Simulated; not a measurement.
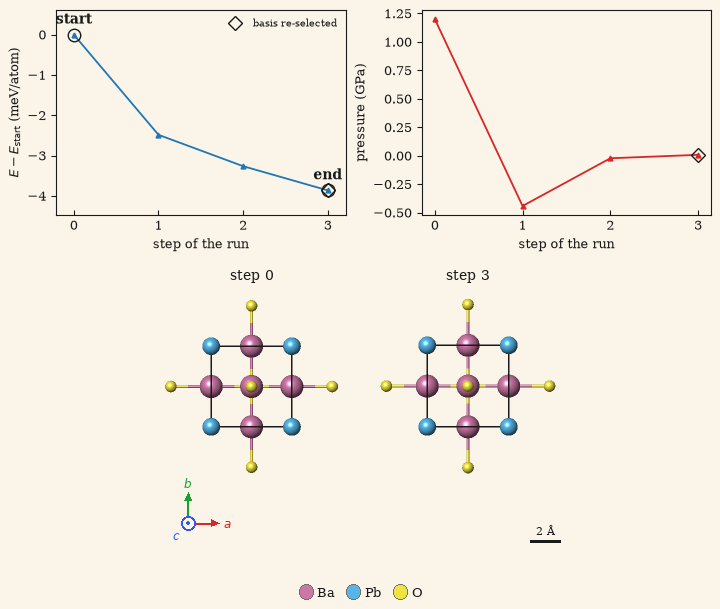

First and last geometry of a relaxation of solid Ba3PbO (built on the database type), with the history of the run. The picture is a ball-and-stick view of the cell of the calculation, seen along the c axis.

Case: structure reported for this formula (Pm-3m, No. 221).

Level of theory: DFT PBE, scalar-relativistic, plane waves, PAW.

The input:
```yaml
crystal:
  lattice:
    - [5.459, 0.0, 0.0]
    - [0.0, 5.459, 0.0]
    - [0.0, 0.0, 5.459]
  atoms:
    - { symbol: Ba, position: [0.0, 0.5, 0.5] }
    - { symbol: Ba, position: [0.5, 0.0, 0.5] }
    - { symbol: Ba, position: [0.5, 0.5, 0.0] }
    - { symbol: Pb, position: [0.0, 0.0, 0.0] }
    - { symbol: O, position: [0.5, 0.5, 0.5] }
basis:
  ecutwfc: 420
kpoints:
  mp_grid: { grid: [8, 8, 8] }
hamiltonian:
  xc: pbe
scf:
  occupations: { method: gaussian, width: 0.1 }
output:
  forces: true
  stress: true
  eigenvalues: true
relax:
  adjacent_minimum: "off"
  f_tol: 0.01
  max_steps: 80
  cell: { stress_tol: 0.05 }
```

Run as
```bash
dft run input.yaml --threads 1 --pin off --max-ram 2560MiB --backend cpu --events-out ev --progress --plain --runs-dir out
```

Did the run converge, and what did it change?

It converged. Over 2 accepted moves (3 points after the start) the energy falls by 3.9 meV per atom. All forces vanish by symmetry, so only the cell relaxes. Pressure: 1.20 GPa at the start and 0.01 GPa at the end. The SCF was repeated once at an unchanged geometry on a basis and grid sized afresh for the cell, which shifted the energy by 0.6 meV per atom at most. The atoms keep their places relative to the cell (all moves are under 0.005 Å). The drawn cell changes as follows: a = b = c 5.459 → 5.517 Å (+1.1 %); the volume changes by +3.2 %. Some distances before and after: Ba1–O5 2.729 → 2.759 Å. The space group stays Pm-3m (No. 221).

Cost: the PBE cell relaxation behind this (5 atoms in its input) took 36 s (wall time) on one thread of Intel Xeon Platinum 8488C (Sapphire Rapids), with a peak memory of 0.57 GiB. The host was shared with other jobs. The program was a development build.
